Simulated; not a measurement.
## Single-point calculation of Al₄As₄HCl

System: Al₄As₄HCl (slab, 10 atoms in the cell).
Method: DFT, PBEsol, plane waves, PAW, no spin polarisation.

The structure derives from an entry of the Crystallography Open Database. Figures and captions count atoms from 1; the log counts them from 0 in places.

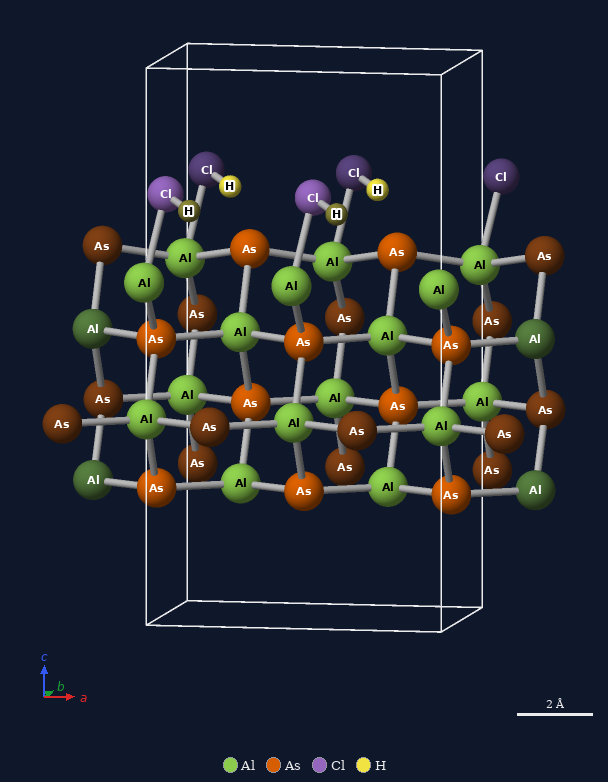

*The structure as given in the input (ball-and-stick view of the 2 × 1 repeat of the cell, with the vacuum cut short, seen slightly off an axis; neighbours outside the cell are drawn fainter). An atom can appear more than once, as a periodic image.*

### Summary

```tsv
quantity	value
outcome	converged
electrons treated	80
free energy	−22428.3558 eV
Fermi energy	−0.959 eV
gap on the k-point mesh	0.99 eV
largest force (length of the vector)	1.778 eV/Å
hardware	4 threads of Arm Neoverse V1, 24 GiB of memory available, shared host
wall time	14 s (CPU time 53 s)
peak memory	1.2 GiB
```

### Remarks

Settings chosen away from the usual ones: scf.occupations.method set to fermi_dirac (from gaussian); scf.occupations.width set to 0.025 (from 0.05); scf.occupations.width removed; scf.occupations.method set to tetrahedron (from fermi_dirac); basis.ecutrho_ratio set to 6.

### The input
```yaml
crystal:
  lattice:
    - [4.0125456545, 0.0, 0.0]
    - [0.0, 5.6745964843, 0.0]
    - [0.0, 0.0, 25.6788184818]
  atoms:
    - { symbol: Al, position: [0.5, 0.5, 0.3310121143] }
    - { symbol: As, position: [0.0, 0.25, 0.3310121143] }
    - { symbol: Al, position: [0.0, 0.0, 0.4091415979] }
    - { symbol: As, position: [0.5, 0.75, 0.4091415979] }
    - { symbol: Al, position: [0.497216425, 0.4975962689, 0.4894390221] }
    - { symbol: As, position: [-0.0023638104, 0.2527525464, 0.4871902569] }
    - { symbol: Al, position: [-0.0021597192, -0.0479912383, 0.5535148513] }
    - { symbol: As, position: [0.5024435437, 0.7185099723, 0.5710174438] }
    - { symbol: Cl, position: [0.0951581855, 1.1259547465, 0.6420389726] }
    - { symbol: H, position: [0.3078484483, 0.9381812104, 0.6300600851] }
basis:
  ecutwfc: 420
  ecutrho_ratio: 6
kpoints:
  mp_grid: { grid: [7, 5, 1] }
hamiltonian:
  xc: pbesol
scf:
  occupations: { method: tetrahedron }
output:
  forces: true
  eigenvalues: true
efield:
  axis: 3
  dipole_correction: true
  ramp_width: 0.04
```

Launched with:
```bash
dft run input.yaml --threads 4 --pin off --max-ram 10240MiB --backend cpu --events-out ev --progress --plain --runs-dir out
```

### The program's output
```
Warning: output.forces, output.stress, relax.cell or npt_langevin: where a Kohn–Sham band that disperses or a degenerate level is filled in part under the method tetrahedron, the forces or the stress that this run publishes need not agree with its energy (scf.occupations.method in the input reference, under Limitations); prefer a smearing scheme for the forces or the stress
band count auto-derived: 51 (N_el = 80.0; filled up to band 40; 50 by the electrons, moments and atoms)
Engine: dft, aarch64-unknown-linux-gnu
Pseudopotentials: kind: paw
Pseudopotential: Al, paw, valence charge 3, recommended cutoff 420 eV (normal), Al.paw
Pseudopotential: As, paw, valence charge 15, recommended cutoff 420 eV (normal), As.paw
Pseudopotential: Cl, paw, valence charge 7, recommended cutoff 420 eV (normal), Cl.paw
Pseudopotential: H, paw, valence charge 1, recommended cutoff 420 eV (normal), H.paw
Functional definition: PBEsol
  exchange = pbesol_x
  correlation = pbesol_c
Crystal: 10 atoms, lattice volume = 584.696 Å³
Basis set: ecut = 420 eV, 11491 PW (Γ), exchange–correlation on 72×96×432 points (8 copies of the dense FFT grid, shifted against one another)
Bands: 51, of which v1, the nominal top of the filled ones, is band 40 counted from 1 (39 counted from 0)
Symmetry: 1 space group operations
Space group: P1 (ITA 1), of the structure as read, at distance tolerance 8.4e-5 Å
k-points: 18 of 35 (time reversal used)
Non-local potential: Al, projectors of the file, l = 0: 2, l = 1: 2, l = 2: 1
Non-local potential: As, projectors of the file, l = 0: 2, l = 1: 2, l = 2: 3, l = 3: 1
Non-local potential: Cl, projectors of the file, l = 0: 2, l = 1: 2, l = 2: 2
Non-local potential: H, projectors of the file, l = 0: 2, l = 1: 1
PAW form: soft (Blöchl's): semilocal exchange-correlation on the pseudo side does not see the compensation charge
PAW frozen core: Al, regenerated for the run's functional, and the local potential with it (the file was generated under x = pbe(κ = 0.804, μ = 0.2195149727645171), c = pbe(β = 0.06672455060314922))
PAW frozen core: As, regenerated for the run's functional, and the local potential with it (the file was generated under x = pbe(κ = 0.804, μ = 0.2195149727645171), c = pbe(β = 0.06672455060314922))
PAW frozen core: Cl, regenerated for the run's functional, and the local potential with it (the file was generated under x = pbe(κ = 0.804, μ = 0.2195149727645171), c = pbe(β = 0.06672455060314922))
PAW one-centre angular grid: Al, 110 points (default); XC on 64 Gauss nodes
PAW one-centre angular grid: As, 590 points (default); XC on 64 Gauss nodes
PAW one-centre angular grid: Cl, 110 points (default); XC on 64 Gauss nodes
PAW one-centre angular grid: H, 110 points (default); XC on 64 Gauss nodes
Initial density: superposition of atomic densities (neutral atoms: chi_scale 0, normalization atom), corrected by the library's trained network
Initial wavefunctions: pseudopotential atomic-orbital guess
Functional: x = pbesol(κ = 0.804, μ = 0.12345679012345678), c = pbesol(β = 0.046)
SCF iter   1: F=—  HF=-22428.363826 eV  |F-HF|=—  |Δ(HF+E_count)|=         —  Δρ=2.24e-3  dr2=5.41e-2  ethr=1.77e-3  p=0.018 e·Å  D=5.53e-3 V/Å  ΔV_dip=-0.14 eV  dr2_dipole=5.31e-5  V_vac-E_F(+/−)=4.87/5.01 eV  ⟨swp⟩=7.8  Hψ=4095  notcnv=0  defer=10
efield: sawtooth ramp at fractional position 0.9665 (placed from the atoms, in the widest stretch of the axis that holds none; the zero of the levels goes with the place), width 0.0400; the density the first Hamiltonian is built on has a dipole p = 0.018 e·Å; the dipole correction subtracts the counter field D = 5.53e-3 V/Å, which shifts the + side's vacuum level by -0.14 eV against the − side's; the planar-averaged density in the ramp window peaks in size at 3.2e-6 e/Å³
preconditioner: auto → Resta (q_TF=auto, 1.958 Å⁻¹)  ε∞=2.3  [insulator: Δε(μ)=1.072 eV  Ē_g=8.220 eV  n_scr=72 (ndim 8)  ℏωp=9.5 eV  f_vac=0.581  ε∞_Penn≈2.3  vacuum switching on, ρ_ref=4.9e-3 e/Å³]
SCF iter   2: F=—  HF=-22428.355620 eV  |F-HF|=—  |Δ(HF+E_count)|=   8.21e-3  Δρ=1.06e-3  dr2=9.77e-3  ethr=6.76e-5  p=0.013 e·Å  D=4.03e-3 V/Å  ΔV_dip=-0.10 eV  dr2_dipole=1.22e-4  V_vac-E_F(+/−)=4.86/4.96 eV  ⟨swp⟩=3.1  Hψ=1498  notcnv=0  defer=78  κ⁻¹=1.0e0(r=1)
SCF iter   3: F=—  HF=-22428.355471 eV  |F-HF|=—  |Δ(HF+E_count)|=   1.48e-4  Δρ=5.39e-4  dr2=2.64e-3  ethr=1.22e-5  p=0.019 e·Å  D=5.98e-3 V/Å  ΔV_dip=-0.15 eV  dr2_dipole=5.79e-5  V_vac-E_F(+/−)=4.78/4.93 eV  ⟨swp⟩=3.8  Hψ=1460  notcnv=0  defer=78  κ⁻¹=1.8e-1(r=2)
SCF iter   4: F=—  HF=-22428.355683 eV  |F-HF|=—  |Δ(HF+E_count)|=   2.12e-4  Δρ=1.95e-4  dr2=4.95e-4  ethr=3.30e-6  p=0.016 e·Å  D=4.82e-3 V/Å  ΔV_dip=-0.12 eV  dr2_dipole=1.11e-4  V_vac-E_F(+/−)=4.79/4.92 eV  ⟨swp⟩=3.1  Hψ=1194  notcnv=0  defer=78  κ⁻¹=3.3e-2(r=3)
SCF iter   5: F=—  HF=-22428.355772 eV  |F-HF|=—  |Δ(HF+E_count)|=   8.89e-5  Δρ=9.89e-5  dr2=2.34e-4  ethr=6.19e-7  p=0.020 e·Å  D=6.29e-3 V/Å  ΔV_dip=-0.16 eV  dr2_dipole=6.19e-5  V_vac-E_F(+/−)=4.76/4.92 eV  ⟨swp⟩=3.5  Hψ=1239  notcnv=0  defer=78  κ⁻¹=1.2e-2(r=4)
SCF iter   6: F=—  HF=-22428.355782 eV  |F-HF|=—  |Δ(HF+E_count)|=   1.00e-5  Δρ=4.35e-5  dr2=1.12e-5  ethr=2.93e-7  p=0.019 e·Å  D=5.77e-3 V/Å  ΔV_dip=-0.15 eV  dr2_dipole=5.11e-8  V_vac-E_F(+/−)=4.77/4.91 eV  ⟨swp⟩=3.3  Hψ=1129  notcnv=0  defer=78  κ⁻¹=4.8e-4(r=5)
SCF iter   7: F=—  HF=-22428.355756 eV  |F-HF|=—  |Δ(HF+E_count)|=   2.62e-5  Δρ=1.63e-5  dr2=1.51e-6  ethr=1.41e-8  p=0.019 e·Å  D=5.84e-3 V/Å  ΔV_dip=-0.15 eV  dr2_dipole=8.23e-10  V_vac-E_F(+/−)=4.76/4.91 eV  ⟨swp⟩=3.4  Hψ=1495  notcnv=0  defer=78  κ⁻¹=6.8e-5(r=6)
SCF iter   8: F=—  HF=-22428.355758 eV  |F-HF|=—  |Δ(HF+E_count)|=   2.29e-6  Δρ=4.72e-6  dr2=1.43e-7  ethr=1.89e-9  p=0.019 e·Å  D=5.84e-3 V/Å  ΔV_dip=-0.15 eV  dr2_dipole=2.16e-11  V_vac-E_F(+/−)=4.76/4.91 eV  ⟨swp⟩=3.9  Hψ=1421  notcnv=0  defer=78  κ⁻¹=9.1e-6(r=7)
SCF iter   9: F=-22428.355758 eV  HF=-22428.355758 eV  |F-HF|=2.45e-8  |Δ(HF+E_count)|=   2.97e-7  Δρ=1.63e-6  dr2=1.43e-8  ethr=1.25e-10  p=0.019 e·Å  D=5.84e-3 V/Å  ΔV_dip=-0.15 eV  dr2_dipole=2.56e-10  V_vac-E_F(+/−)=4.76/4.91 eV  ⟨swp⟩=11.5  Hψ=3667  notcnv=0
SCF 1 converged in 9 iterations: F = -22428.355758 eV  dr2 = 1.43e-8
  greatest PAW one-centre occupation: 0.999 electrons in one spin orbital (limit 2), on the As atom at site 7 (counted from 0), in its partial waves of l = 2
```

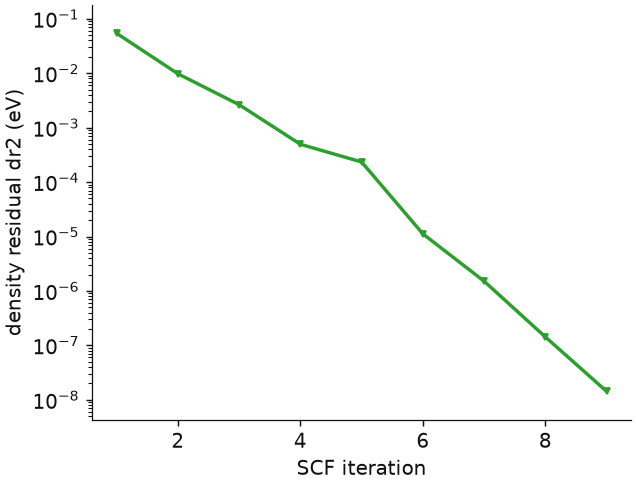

*Convergence of the self-consistent field: density residual dr2 against the SCF iteration.*

The residual falls at every step.

```
SCF converged after 9 iterations
Stability not checked: this state was not tested for a lower state beside it, because cold or Methfessel-Paxton smearing, or corrected tetrahedra, fill the levels in a way that the test cannot read (fill_not_monotonic; see scf.lower_state_search)
Free energy (F): -22428.355758 eV
Harris-Foulkes:  -22428.355758 eV  (|F-HF|=2.45e-8)
Internal energy: -22428.355758 eV  (E = F + TS)
E sigma→0 (E₀):  -22428.355758 eV
Fermi energy:    -0.958943 eV
Dipole field:    D = 0.005831 V/Å  (p = 0.018841 e·Å, saw-weighted, corrected)
Work function:   Φ+ = 4.7637 eV   Φ− = 4.9135 eV
Levels:          The Fermi level and band energies are counted from a zero that moves with the ramp; work functions are not
--- Per-component energies (eV) ---
  E_band       = -1657.088390
  E_kinetic    = 673.449878
  E_local      = -54310.620927  (includes V_loc(G=0)·N_el)
  E_nonlocal   = -2600.606655
  E_hartree    = 27115.097285
  E_xc         = -582.410643
  E_vxc        = -560.312537  (∫ρ·V_xc dr)
  E_paw        = -9633.811638  (= ΣΔE_a)
  E_vpaw       = 910.593554  (= ΣTr[D̂ρ^β])
  E_aug_tail   = -0.000024  (compensation charges beyond the density's cutoff)
  E_efield     = 0.000055  (sawtooth field / dipole correction)
  E_vefield    = 0.220652  (∫n·V_field dr)
  E_ewald      = 16906.526206
  E_core_change = 4.020703  (= ΣΔE_core)
  E_smearing   = -0.000000  (= −TS)
  E_closure    = -0.000000  (closes the sum)
  Σ components = -22428.355758   (vs F -22428.355758, Δ=0.00e0)
--- Forces (eV/Å), atoms counted from 1 ---
  atom   1  Al    -0.00169210    -1.13068837     1.37238874
  atom   2  As     0.00014567     0.37460393    -1.18176906
  atom   3  Al    -0.00254299     0.38862514     0.05085541
  atom   4  As    -0.00256386     0.37050556    -0.24678799
  atom   5  Al    -0.00875673     0.00039030     0.00277924
  atom   6  As     0.00353897    -0.00382052    -0.00295046
  atom   7  Al    -0.00141130     0.00019887    -0.01540115
  atom   8  As     0.00187375     0.00528502     0.01774795
  atom   9  Cl    -0.00121406     0.00701857     0.01619691
  atom  10  H      0.01262340    -0.01213371    -0.01304752
  max |Σ_I F_I| component: 1.52e-5 eV/Å
--- Band table (eV; the first three rows and the last of 18) ---
  k-point 0: bands = ["-35.5503", "-35.5420", "-35.5369", "-35.5226", "-35.5163", "-35.4698", "-35.4643", "-35.4549", "-35.4505", "-35.4414", "-35.1971", "-35.1847", "-35.1680", "-35.1530", "-35.1489", "-35.0228", "-35.0187", "-34.9508", "-34.9323", "-34.9164", "-17.9128", "-12.5658", "-11.7388", "-11.0716", "-10.6798", "-8.1900", "-6.3315", "-5.9613", "-5.0728", "-4.7969", "-4.3706", "-3.8190", "-2.9905", "-2.9135", "-2.7784", "-2.1524", "-1.7882", "-1.4264", "-1.0386", "-1.0168", "0.0780", "0.8081", "1.4767", "1.8920", "2.0151", "2.5952", "2.8805", "3.4359", "3.5554", "3.6627", "3.8123"]
  k-point 1: bands = ["-35.5503", "-35.5420", "-35.5369", "-35.5226", "-35.5163", "-35.4698", "-35.4643", "-35.4549", "-35.4505", "-35.4414", "-35.1971", "-35.1847", "-35.1680", "-35.1530", "-35.1489", "-35.0228", "-35.0187", "-34.9508", "-34.9323", "-34.9164", "-17.9112", "-12.4496", "-11.6862", "-11.2111", "-10.8107", "-8.1856", "-6.2960", "-5.8806", "-5.4354", "-4.8041", "-4.3106", "-3.3708", "-3.2483", "-2.7960", "-2.4954", "-2.0895", "-1.7657", "-1.5220", "-1.2415", "-1.0631", "0.3019", "1.0018", "1.5091", "1.9079", "2.1094", "2.2513", "2.6936", "3.4363", "3.7490", "3.8159", "3.8795"]
  k-point 2: bands = ["-35.5503", "-35.5420", "-35.5369", "-35.5226", "-35.5163", "-35.4698", "-35.4643", "-35.4549", "-35.4505", "-35.4414", "-35.1971", "-35.1847", "-35.1680", "-35.1530", "-35.1489", "-35.0228", "-35.0187", "-34.9508", "-34.9323", "-34.9164", "-17.9088", "-12.1227", "-11.6899", "-11.5045", "-10.9888", "-8.1857", "-6.3285", "-5.8994", "-5.4203", "-4.8052", "-4.5019", "-3.6101", "-2.5421", "-2.4504", "-2.2052", "-2.0013", "-1.8654", "-1.6200", "-1.5055", "-1.0604", "0.1714", "1.1674", "1.6742", "1.8116", "2.1852", "2.4749", "2.8771", "3.2833", "3.6974", "3.8740", "4.0777"]
  k-point 17: bands = ["-35.5497", "-35.5420", "-35.5372", "-35.5229", "-35.5155", "-35.4695", "-35.4647", "-35.4548", "-35.4495", "-35.4417", "-35.1960", "-35.1850", "-35.1684", "-35.1529", "-35.1485", "-35.0219", "-35.0191", "-34.9507", "-34.9326", "-34.9159", "-17.8241", "-11.5355", "-11.1977", "-10.9745", "-10.4151", "-8.3428", "-6.6641", "-6.0787", "-5.8772", "-5.5098", "-5.1054", "-4.8546", "-3.6888", "-3.5502", "-3.1666", "-2.9304", "-2.6935", "-2.5153", "-1.8200", "-1.0098", "0.0573", "0.9860", "1.7403", "1.9113", "2.0366", "2.6426", "2.8862", "3.2895", "3.9186", "4.0069", "4.6487"]
```

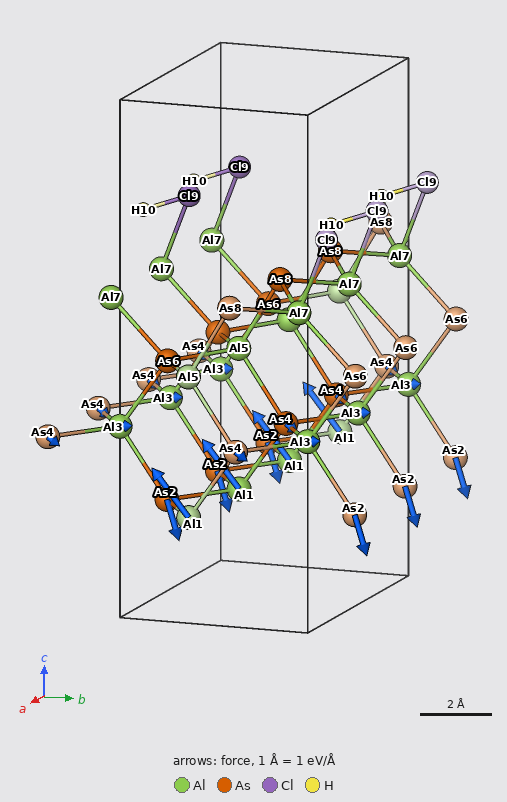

*Forces on the atoms as blue arrows (ball-and-stick view of the 2 × 1 repeat of the cell, with the vacuum cut short, seen slightly off an axis; neighbours outside the cell are drawn fainter; atoms are numbered from 1 in the order of the input); the smallest are left out.*

The largest act on Al1 (1.78 eV/Å); As2 (1.24 eV/Å). The geometry is not a stationary point of this energy.

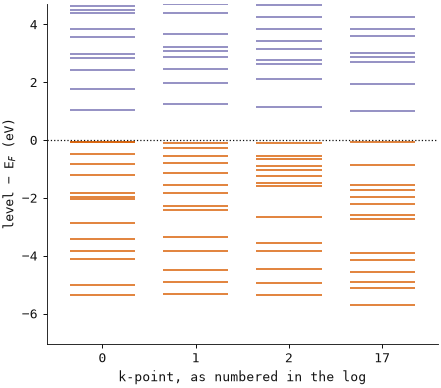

*Kohn–Sham levels near the Fermi level (dotted) at the few k-points that the log prints; levels within 0.02 eV of each other stand side by side.*

Among these points the highest filled and lowest empty levels are 1.07 eV apart; the gap on the full mesh, 0.99 eV, has an edge at a point that isn't printed.
